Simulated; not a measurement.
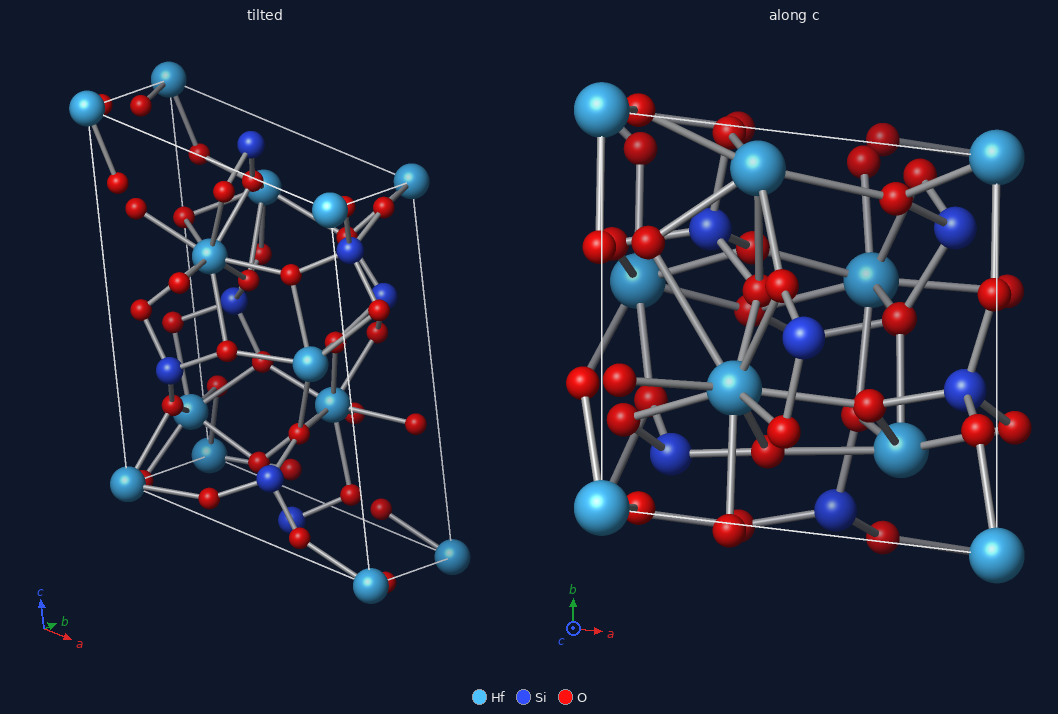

The crystal in a ball-and-stick representation, seen slightly off an axis and along the c axis. The lines enclose the simulation cell; boundary atoms appear with their images.

Caption:

- The structure is one of Hf6Si6O25.
- Space group: P1, with no symmetry beyond the lattice.
- In the cell are 6 Hf, 6 Si, 25 O, which makes 1 formula unit.

The structure comes from a structure listed in the Materials Project, repeated into a supercell with a point defect put in. The atoms were relaxed in a fixed cell with the program, DFT PBE, scalar-relativistic, plane waves, PAW.

The PBE relaxation behind this (37 atoms in its input) took 1.7 min (wall time) on 8 threads of Arm Neoverse V1, with a peak memory of 2.8 GiB. The host was shared with other jobs. The program was a development build.
